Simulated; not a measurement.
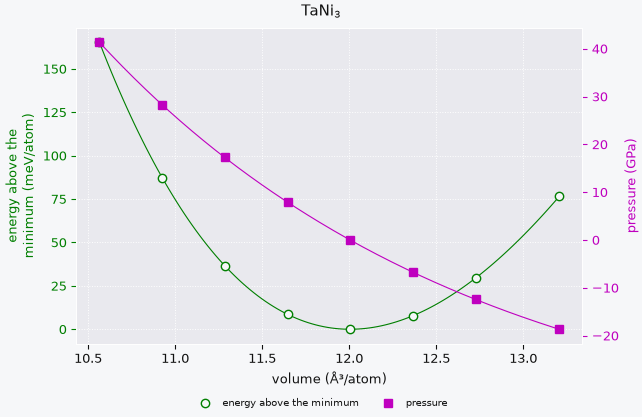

How it was computed, with an electronic-structure code: third-order Birch-Murnaghan fit to density functional energies at scaled volumes of the given relaxed cell, shape and atoms relaxed at each volume (as far as symmetry leaves them free); energies count from the fitted minimum; plane waves with PAW datasets, Γ-centred k mesh. Level: r2SCAN, no spin polarisation.

wave cutoff 500 eV; k mesh 16×16×16; occupations Gaussian; smearing width 0.1 eV.

Cell as given: a = 4.497 Å, b = 4.497 Å, c = 4.497 Å, α = 132.82°, β = 132.82°, γ = 68.94°; 4 atoms.

Energy above the minimum and pressure against volume for TaNi₃, space group I4/mmm (No. 139).

A third-order Birch–Murnaghan fit gives V0 = 12.00 Å³/atom, B0 = 243 GPa and B′ = 4.5. The energy above the minimum is 165.3 meV/atom at volume 10.565 Å³/atom and 76.5 meV/atom at 13.206 Å³/atom; the lowest computed point is at volume 12.006 Å³/atom (0.0 meV/atom). The pressure falls from 41.34 GPa at volume 10.565 Å³/atom to −18.66 GPa at 13.206 Å³/atom, and changes sign near 12.01 Å³/atom. The solid is metallic at every point.

Note: no spin polarisation, a magnetic state may lie lower.

Input of one of the runs behind the figure:
```
crystal:
  lattice:
    - [-1.8135, 1.8135, 3.7275]
    - [1.8135, -1.8135, 3.7275]
    - [1.8135, 1.8135, -3.7275]
  atoms:
    - { symbol: Ta, position: [0.0, 0.0, 0.0] }
    - { symbol: Ni, position: [0.75, 0.25, 0.5] }
    - { symbol: Ni, position: [0.25, 0.75, 0.5] }
    - { symbol: Ni, position: [0.5, 0.5, 0.0] }
basis:
  ecutwfc: 500
kpoints:
  mp_grid: { grid: [16, 16, 16] }
hamiltonian:
  xc: r2scan
scf:
  occupations: { method: gaussian, width: 0.1 }
output:
  forces: true
  stress: true
  eigenvalues: true
relax:
  adjacent_minimum: "off"
  f_tol: 0.005
  max_steps: 80
  cell: { stress_tol: 0.05 }
```

Command:
```bash
dft run input.yaml --threads 1 --pin off --max-ram 2560MiB --backend cpu --events-out ev --progress --plain --runs-dir out
```

Wall-clock times with 4 atoms in the input, where recorded: r2SCAN fixed-volume relaxation (7 runs), 90 s to 2.6 min each; r2SCAN cell relaxation, 3.4 min. They ran on one thread of Intel Xeon 6975P-C (Granite Rapids). The times give a sense of scale, and aren't a controlled comparison. The hosts were shared with other jobs. The program was a development build.
